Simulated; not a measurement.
# WO3: what the fields show

```
W O
1.0
     3.61740    6.30201    0.00000
     0.00000    0.00000   -3.89900
    -7.29800    0.03649    0.00000
W O
3 9
Direct
  0.50000 0.00000 0.50000
  0.50000 0.00000 0.00000
  0.00000 0.00000 0.50000
  0.21200 0.00000 0.78800
  0.78800 0.00000 0.57600
  0.57600 0.00000 0.78800
  0.78800 0.00000 0.21200
  0.21200 0.00000 0.42400
  0.42400 0.00000 0.21200
  0.50000 0.50000 0.50000
  0.50000 0.50000 0.00000
  0.00000 0.50000 0.50000
```

Space group P2/m; computed pressure about 3 GPa in this cell.

Level of theory: Kohn-Sham DFT of a periodic cell, PBE, built-in PAW.

Core electrons are frozen (PAW), and the valence fields are smoothed inside the atomic spheres.

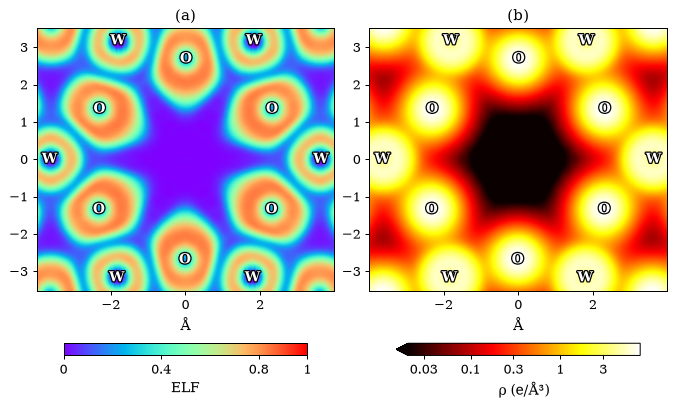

Figure 1. (a) ELF; (b) valence electron density on the (010) plane of the conventional cell.

Describe what can be read from this map.

Answer. The section cuts through W and O sites.
W–O (1.88 Å): ρ is about 1.2 e/Å³ halfway; the ELF peaks at about 0.80 in the valence shell of O, 0.6 Å from its nucleus, and drops to about 0.25 between the two atoms.
The density dies away to nearly zero in the voids.
The features right at W lie inside the PAW spheres, where the map follows smoothed inner orbitals and isn't to be read closely.

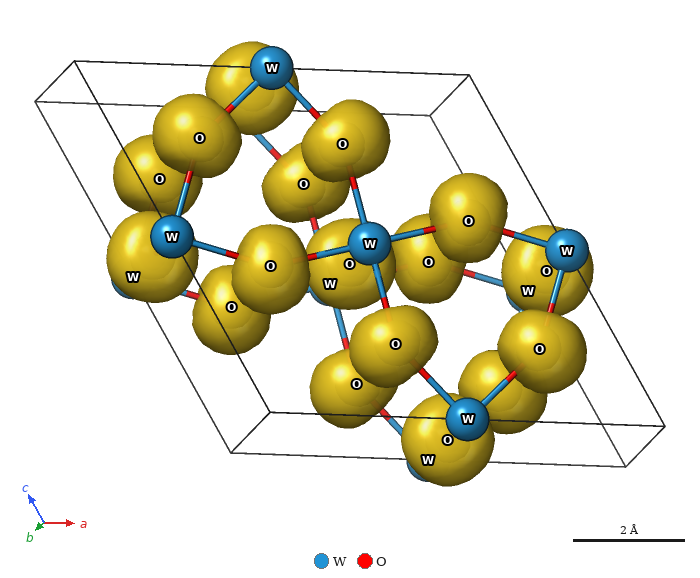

Figure 2. Isosurface of the ELF at 0.75 (yellow), seen at an oblique angle. Core shells and regions of very low density are left out. Sticks mark near contacts.

Identify the bonds, lone pairs and shells in this picture.

Answer. At this value the surface marks out nine regions wrapped around O (the valence shell of each), counted in one cell of 12 atoms. Regions shared between cells count once. Along the contacts the grid gives the following. W–O (1.95 Å): the ELF peaks at about 0.80 in the valence shell of O, 0.6 Å from its nucleus, and drops to about 0.20 between the two atoms.

Metal or insulator at this level of theory?

Answer. It is gapped, with a Kohn–Sham gap of 0.69 eV at the computed k-points (the band edges may lie off the mesh, which would make the gap smaller).

The PBE single point behind this (12 atoms in its input) took 4.5 s of wall time on 4 threads of Arm Neoverse V1, with a peak memory of 0.6 GiB. The command was `dft run input.yaml --threads 4 --pin off --max-ram 11264MiB --backend cpu --events-out ev --progress --plain --runs-dir out`. The host was shared, so the time is rough. The program was a development build.
